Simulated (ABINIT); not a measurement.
# Single-point calculation, with input and output: PtSe2

PtSe2 (P-1, 3 atoms in the cell), computed with Kohn-Sham DFT of a periodic cell, PBE, JTH PAW PBE v2.0, no spin polarisation (ABINIT 10.8.3).

The structure derives from an entry of the Crystallography Open Database. The geometry was changed: shear strain of 1 %.

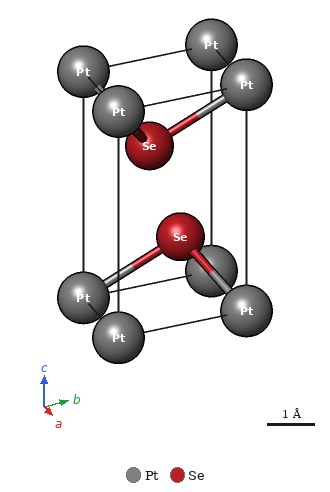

Figure 1. The input geometry (ball-and-stick view of the cell of the calculation, seen slightly off an axis). An atom can appear more than once, as a periodic image.

### Input file
```
# Pseudopotentials
pp_dirpath "./"
pseudos "Pt.GGA_PBE-JTH.xml, Se.GGA_PBE-JTH.xml"

# Structure
acell 3*1.0 Angstrom
rprim
     3.7240000000     0.0186200000     0.0000000000
    -1.8458746070     3.2157686037     0.0000000000
     0.0000000000     0.0000000000     5.0620000000
ntypat 2
znucl 78 34
natom 3
typat 1 2 2
xcart
     0.0000000000     0.0000000000     0.0000000000
     3.5288275699     2.0490984471     7.1743452321
     0.0203150506     4.0630101945     2.3914484107
chkprim 0
chksymtnons 0
tolsym 1.0e-6

# Plane-wave basis
ecut 16.0
pawecutdg 32.0
pawxcdev 0

# k points
kptopt 1
ngkpt 8 8 5
nshiftk 1
shiftk 0.0 0.0 0.0

# Exchange and correlation
ixc 11

# Bands and occupations
nband 15
occopt 3
tsmear 0.00183747

# SCF cycle
nstep 100
tolvrs 1.0e-9

# Output
iomode 3
prtwf 0
prteig 0
prtebands 0
enunit 2
prtden 1
prtvha 1
prtvclmb 1
prtpot 1
```

Machine: 1 thread of Arm Neoverse V1, 24 GiB of memory available, shared host.

Command:
```bash
abinit run.abi > log 2>&1
```

### Log
```
.Version 10.8.3 of ABINIT
 Symmetries : space group P-1 (#  2); Bravais aP (primitive triclinic)
================================================================================
 Values of the parameters that define the memory need of the present run
     intxc =       0    ionmov =       0      iscf =      17    lmnmax =      18
     lnmax =       6     mgfft =      36  mpssoang =       3    mqgrid =    3001
     natom =       3  nloc_mem =       2    nspden =       1   nspinor =       1
    nsppol =       1      nsym =       2    n1xccc =       1    ntypat =       2
    occopt =       3   xclevel =       2
       mpw =        1268          nfft =       26244          nkpt =         162
 PAW method is used; the additional fine FFT grid is defined by:
   mgfftf=        50    nfftf =     64800
================================================================================
================================================================================

--------------------------------------------------------------------------------
------------- Echo of variables that govern the present computation ------------
--------------------------------------------------------------------------------
 -outvars: echo values of preprocessed input variables --------
            acell      1.8897261259E+00  1.8897261259E+00  1.8897261259E+00 Bohr
              amu      1.95080000E+02  7.89600000E+01
          chkprim           0
      chksymtnons           0
             ecut      1.60000000E+01 Hartree
           enunit           2
                       outvar_i_n : Printing only first  50 k-points.
              ixc          11
                       outvar_i_n : Printing only first  50 k-points.
         kptrlatt        8    0    0      0    8    0      0    0    5
          kptrlen      4.78289682E+01
            natom           3
            nband          15
            ngfft          27      27      36
          ngfftdg          36      36      50
             nkpt         162
            nstep         100
             nsym           2
           ntypat           2
                       prtocc : prtvol=0, do not print more k-points.
           occopt           3
        pawecutdg      3.20000000E+01 Hartree
         pawxcdev           0
        prtebands           0
           prteig           0
           prtpot           1
         prtvclmb           1
           prtvha           1
            prtwf           0
            rprim      3.7240000000E+00  1.8620000000E-02  0.0000000000E+00
                      -1.8458746070E+00  3.2157686037E+00  0.0000000000E+00
                       0.0000000000E+00  0.0000000000E+00  5.0620000000E+00
          spgroup           2
           tolsym      1.00000000E-06
           tolvrs      1.00000000E-09
           tsmear      1.83747000E-03 Hartree
            typat      1  2  2
           useylm           1
                       outvars : Printing only first  50 k-points.
           xangst      0.0000000000E+00  0.0000000000E+00  0.0000000000E+00
                       1.8673751306E+00  1.0843362015E+00  3.7964999991E+00
                       1.0750262439E-02  2.1500524022E+00  1.2655000009E+00
            xcart      0.0000000000E+00  0.0000000000E+00  0.0000000000E+00
                       3.5288275711E+00  2.0490984492E+00  7.1743452354E+00
                       2.0315051791E-02  4.0630101966E+00  2.3914484140E+00
             xred      0.0000000000E+00  0.0000000000E+00  0.0000000000E+00
                       6.6666666658E-01  3.3333333341E-01  7.4999999983E-01
                       3.3333333342E-01  6.6666666659E-01  2.5000000017E-01
            znucl       78.00000   34.00000

================================================================================

 chkinp: Checking input parameters for consistency.

================================================================================
== DATASET  1 ==================================================================

--- !DatasetInfo
iteration_state: {dtset: 1, }
dimensions: {natom: 3, nkpt: 162, mband: 15, nsppol: 1, nspinor: 1, nspden: 1, mpw: 1268, }
cutoff_energies: {ecut:  16.0, pawecutdg:  32.0, }
electrons: {nelect:   2.20000000E+01, charge:   0.00000000E+00, occopt:   3.00000000E+00, tsmear:   1.83747000E-03, }
meta: {optdriver: 0, ionmov: 0, optcell: 0, iscf: 17, paral_kgb: 0, }
...

 Exchange-correlation functional for the present dataset will be:
  GGA: Perdew-Burke-Ernzerhof functional - ixc=11
  J.P.Perdew, K.Burke, M.Ernzerhof, PRL 77, 3865 (1996)

 Real(R)+Recip(G) space primitive vectors, cartesian coordinates (Bohr,Bohr^-1):
 R(1)=  7.0373401  0.0351867  0.0000000  G(1)=  0.1416925  0.0813325  0.0000000
 R(2)= -3.4881975  6.0769219  0.0000000  G(2)= -0.0008204  0.1640861  0.0000000
 R(3)=  0.0000000  0.0000000  9.5657936  G(3)=  0.0000000  0.0000000  0.1045392
 Unit cell volume ucvol=  4.1025876E+02 bohr^3
 Angles (23,13,12)=  9.00000000E+01  9.00000000E+01  1.19569661E+02 degrees

 Coarse grid specifications (used for wave-functions):

 getcut: wavevector=  0.0000  0.0000  0.0000  ngfft=  27  27  36
         ecut(hartree)=     16.000   => boxcut(ratio)=   2.05301

 Fine grid specifications (used for densities):

 getcut: wavevector=  0.0000  0.0000  0.0000  ngfft=  36  36  50
         ecut(hartree)=     32.000   => boxcut(ratio)=   2.00895

--- Pseudopotential description ------------------------------------------------
- pspini: atom type   1  psp file is ./Pt.GGA_PBE-JTH.xml
 Pseudopotential format is: paw10
 basis_size (lnmax)=  6 (lmn_size= 18), orbitals=   0   0   1   1   2   2
 Spheres core radius: rc_sph= 2.51621648
 Shapefunction is SIN type: shapef(r)=[sin(pi*r/rshp)/(pi*r/rshp)]**2
 Radius for shape functions =  2.25451594
 Compensation charge density is not taken into account in XC energy/potential

- pspini: atom type   2  psp file is ./Se.GGA_PBE-JTH.xml
 Pseudopotential format is: paw10
 basis_size (lnmax)=  4 (lmn_size=  8), orbitals=   0   0   1   1
 Spheres core radius: rc_sph= 2.21132333
 Shapefunction is BESSEL type: shapef(r,l)=aa(1,l)*jl(q(1,l)*r)+aa(2,l)*jl(q(2,l)*r)
 Radius for shape functions =  2.00656599
 Compensation charge density is not taken into account in XC energy/potential

   2.07420303E+03                                ecore*ucvol(ha*bohr**3)
--------------------------------------------------------------------------------

================================================================================

--- !BeginCycle
iteration_state: {dtset: 1, }
solver: {iscf: 17, nstep: 100, nline: 4, wfoptalg: 10, }
tolerances: {tolvrs: 1.00E-09, }
...

     iter   Etot(hartree)      deltaE(h)  residm     nres2
 ETOT  1  -46.148810031193    -4.615E+01 5.948E-02 1.038E+01
 ETOT  2  -46.316360921190    -1.676E-01 1.125E-02 1.251E+01
 ETOT  3  -46.200913784938     1.154E-01 5.353E-03 8.297E-01
 ETOT  4  -46.216009201944    -1.510E-02 2.677E-03 1.925E-01
 ETOT  5  -46.216396489644    -3.873E-04 2.945E-03 3.413E-02
 ETOT  6  -46.216418785340    -2.230E-05 3.934E-04 1.296E-02
 ETOT  7  -46.216341156429     7.763E-05 3.819E-04 4.225E-03
 ETOT  8  -46.216357619526    -1.646E-05 1.434E-04 7.296E-04
 ETOT  9  -46.216356934490     6.850E-07 1.104E-04 3.562E-04
 ETOT 10  -46.216355500083     1.434E-06 4.439E-05 6.657E-05
 ETOT 11  -46.216355780141    -2.801E-07 3.415E-05 1.585E-05
 ETOT 12  -46.216355756447     2.369E-08 1.321E-05 5.521E-06
 ETOT 13  -46.216355734744     2.170E-08 1.030E-05 7.607E-07
 ETOT 14  -46.216355741662    -6.918E-09 3.925E-06 9.009E-08
 ETOT 15  -46.216355742248    -5.857E-10 3.076E-06 8.143E-08
 ETOT 16  -46.216355742051     1.973E-10 1.169E-06 3.025E-08
 ETOT 17  -46.216355742021     2.987E-11 9.775E-07 1.993E-08
 ETOT 18  -46.216355741937     8.418E-11 3.498E-07 9.014E-10

 At SCF step   18       nres2   =  9.01E-10 < tolvrs=  1.00E-09 =>converged.

 Cartesian components of stress tensor (hartree/bohr^3)
  sigma(1 1)= -2.92986897E-04  sigma(3 2)=  2.71209898E-07
  sigma(2 2)= -2.92562913E-04  sigma(3 1)= -1.91225244E-05
  sigma(3 3)= -2.20519188E-04  sigma(2 1)=  2.66243079E-05

--- !ResultsGS
iteration_state: {dtset: 1, }
comment   : Summary of ground state results
lattice_vectors:
- [  7.0373401,   0.0351867,   0.0000000, ]
- [ -3.4881975,   6.0769219,   0.0000000, ]
- [  0.0000000,   0.0000000,   9.5657936, ]
lattice_lengths: [   7.03743,    7.00689,    9.56579, ]
lattice_angles: [ 90.000,  90.000, 119.570, ] # degrees, (23, 13, 12)
lattice_volume:   4.1025876E+02
convergence: {deltae:  8.418E-11, res2:  9.014E-10, residm:  3.498E-07, diffor: null, }
etotal    :  -4.62163557E+01
entropy   :   0.00000000E+00
fermie    :   1.41412844E-01
cartesian_stress_tensor: # hartree/bohr^3
- [ -2.92986897E-04,   2.66243079E-05,  -1.91225244E-05, ]
- [  2.66243079E-05,  -2.92562913E-04,   2.71209898E-07, ]
- [ -1.91225244E-05,   2.71209898E-07,  -2.20519188E-04, ]
pressure_GPa:   7.9051E+00
xred      :
- [  0.0000E+00,   0.0000E+00,   0.0000E+00, Pt]
- [  6.6667E-01,   3.3333E-01,   7.5000E-01, Se]
- [  3.3333E-01,   6.6667E-01,   2.5000E-01, Se]
cartesian_forces: # hartree/bohr
- [ -0.00000000E+00,  -0.00000000E+00,  -0.00000000E+00, ]
- [ -1.21464122E-03,   2.60034919E-05,  -1.34931241E-02, ]
- [  1.21464122E-03,  -2.60034919E-05,   1.34931241E-02, ]
force_length_stats: {min:   0.00000000E+00, max:   1.35477093E-02, mean:   9.03180622E-03, }
...

 Integrated electronic density in atomic spheres:
 ------------------------------------------------
 Atom  Sphere_radius  Integrated_density
    1        2.51622          8.73202061
    2        2.21132          3.91287044
    3        2.21132          3.91287044

================================================================================

 ----iterations are completed or convergence reached----

 Mean square residual over all n,k,spin=   60.708E-11; max=  34.976E-08
 reduced coordinates (array xred) for    3 atoms
       0.000000000000      0.000000000000      0.000000000000
       0.666666666585      0.333333333406      0.749999999829
       0.333333333415      0.666666666594      0.250000000171
 rms dE/dt=  6.1014E-02; max dE/dt=  1.2907E-01; dE/dt below (all hartree)
    1       0.000000000000      0.000000000000      0.000000000000
    2       0.008546928388     -0.004394929626      0.129072441116
    3      -0.008546928388      0.004394929626     -0.129072441116

 cartesian coordinates (angstrom) at end:
    1      0.00000000000000     0.00000000000000     0.00000000000000
    2      1.86737513056094     1.08433620146454     3.79649999913411
    3      0.01075026243906     2.15005240223546     1.26550000086589

 cartesian forces (hartree/bohr) at end:
    1     -0.00000000000000    -0.00000000000000    -0.00000000000000
    2     -0.00121464122134     0.00002600349195    -0.01349312413035
    3      0.00121464122134    -0.00002600349195     0.01349312413035
 frms,max,avg= 6.3864514E-03 1.3493124E-02   0.000E+00  0.000E+00  0.000E+00 h/b

 cartesian forces (eV/Angstrom) at end:
    1     -0.00000000000000    -0.00000000000000    -0.00000000000000
    2     -0.06245936288588     0.00133715331839    -0.69384433996791
    3      0.06245936288588    -0.00133715331839     0.69384433996791
 frms,max,avg= 3.2840454E-01 6.9384434E-01   0.000E+00  0.000E+00  0.000E+00 e/A
 length scales=  1.889726125908  1.889726125908  1.889726125908 bohr
              =  1.000000000000  1.000000000000  1.000000000000 angstroms
 Fermi (or HOMO) energy (hartree) =   0.14141   Average Vxc (hartree)=  -0.39090
 Eigenvalues (hartree) for nkpt= 162  k points:
 kpt#   1, nband= 15, wtk=  0.00313, kpt=  0.0000  0.0000  0.0000 (reduced coord)
  -0.43810   -0.33451   -0.12505   -0.09921   -0.09882   -0.00925   -0.00797    0.04459
   0.09995    0.10171    0.15518    0.19217    0.19338    0.27317    0.29437
      occupation numbers for kpt#   1
   2.00000    2.00000    2.00000    2.00000    2.00000    2.00000    2.00000    2.00000
   2.00000    2.00000    0.00111    0.00000    0.00000    0.00000    0.00000
 prteigrs : prtvol=0 or 1, do not print more k-points.

 Fermi (or HOMO) energy (eV) =   3.84804   Average Vxc (eV)= -10.63689
 Eigenvalues (   eV  ) for nkpt= 162  k points:
 kpt#   1, nband= 15, wtk=  0.00313, kpt=  0.0000  0.0000  0.0000 (reduced coord)
 -11.92138   -9.10257   -3.40273   -2.69956   -2.68913   -0.25158   -0.21682    1.21334
   2.71979    2.76766    4.22269    5.22934    5.26217    7.43322    8.01010
 prteigrs : prtvol=0 or 1, do not print more k-points.

--- !EnergyTerms
iteration_state     : {dtset: 1, }
comment             : Components of total free energy in Hartree
kinetic             :  1.47814703674982E+01
hartree             :  8.14911403420456E+00
xc                  : -1.55712642390979E+01
Ewald energy        : -4.30911356488168E+01
psp_core            :  5.05584094613182E+00
local_psp           : -2.50542247253913E+01
PAW spherical_terms :  9.51408784919670E+00
internal            : -4.62161114162748E+01
'-kT*entropy'       : -2.07211679714369E-04
total_energy        : -4.62163186279545E+01
total_energy_eV     : -1.25761009705260E+03
...

--- !EnergyTermsDC
iteration_state     : {dtset: 1, }
comment             : '"Double-counting" decomposition of free energy'
band_energy         : -1.76174677744002E+00
Ewald energy        : -4.30911356488168E+01
psp_core            :  5.05584094613182E+00
xc_dc               : -1.31318535645962E+01
PAW spherical_terms :  6.71274651446435E+00
internal            : -4.62161485302568E+01
'-kT*entropy'       : -2.07211679714369E-04
total_energy_dc     : -4.62163557419365E+01
total_energy_dc_eV  : -1.25761110697550E+03
...

--- !EnergyTermsWithPAWCore
iteration_state     : {dtset: 1, }
comment             : 'Components of total free energy, including PAW core contributions'
Total energy        : -2.32739613826260E+04
Total energy DC     : -2.32739614197400E+04
Total energy (eV)   : -6.33316752656683E+05
Total energy DC (eV): -6.33316753666606E+05
...

 Cartesian components of stress tensor (hartree/bohr^3)
  sigma(1 1)= -2.92986897E-04  sigma(3 2)=  2.71209898E-07
  sigma(2 2)= -2.92562913E-04  sigma(3 1)= -1.91225244E-05
  sigma(3 3)= -2.20519188E-04  sigma(2 1)=  2.66243079E-05

-Cartesian components of stress tensor (GPa)         [Pressure=  7.9051E+00 GPa]
- sigma(1 1)= -8.61997211E+00  sigma(3 2)=  7.97927068E-03
- sigma(2 2)= -8.60749806E+00  sigma(3 1)= -5.62604091E-01
- sigma(3 3)= -6.48789849E+00  sigma(2 1)=  7.83314182E-01

== END DATASET(S) ==============================================================
================================================================================

 -outvars: echo values of variables after computation  --------
            acell      1.8897261259E+00  1.8897261259E+00  1.8897261259E+00 Bohr
           etotal     -4.6216355742E+01
            fcart     -0.0000000000E+00 -0.0000000000E+00 -0.0000000000E+00
                      -1.2146412213E-03  2.6003491946E-05 -1.3493124130E-02
                       1.2146412213E-03 -2.6003491946E-05  1.3493124130E-02
            rprim      3.7240000000E+00  1.8620000000E-02  0.0000000000E+00
                      -1.8458746070E+00  3.2157686037E+00  0.0000000000E+00
                       0.0000000000E+00  0.0000000000E+00  5.0620000000E+00
           strten     -2.9298689694E-04 -2.9256291260E-04 -2.2051918762E-04
                       2.7120989776E-07 -1.9122524375E-05  2.6624307900E-05
           xangst      0.0000000000E+00  0.0000000000E+00  0.0000000000E+00
                       1.8673751306E+00  1.0843362015E+00  3.7964999991E+00
                       1.0750262439E-02  2.1500524022E+00  1.2655000009E+00
             xred      0.0000000000E+00  0.0000000000E+00  0.0000000000E+00
                       6.6666666658E-01  3.3333333341E-01  7.4999999983E-01
                       3.3333333342E-01  6.6666666659E-01  2.5000000017E-01
 Calculation completed.
```

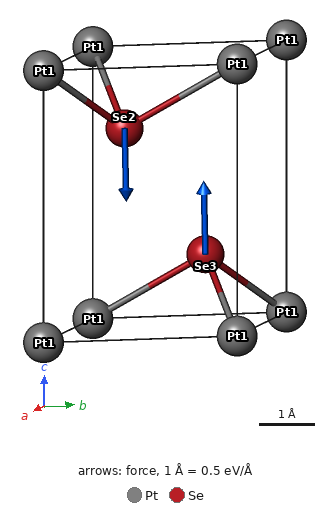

Figure 2. Forces on the atoms as blue arrows (ball-and-stick view of the cell of the calculation, seen slightly off an axis; atoms are numbered from 1 in the order of the input). The largest act on Se2, Se3 (0.70 eV/Å). The geometry is not a stationary point of this energy.

### Summary

| quantity | value |
| --- | --- |
| outcome | converged |
| space group (tolerance 0.01 Å) | P-1 (2) |
| electrons treated | 22 |
| free energy | −1257.6111 eV |
| Fermi energy | 3.848 eV |
| gap on the k-point mesh | none (metallic) |
| pressure | 7.91 GPa |
| largest force (length of the vector) | 0.697 eV/Å |
| wall time | 2.4 min |
| peak memory | 0.21 GiB |

### Remarks

Spin–orbit coupling is left out, which matters for Pt. The cell is under a pressure of 7.9 GPa at this level, so it is not at its volume of zero pressure.
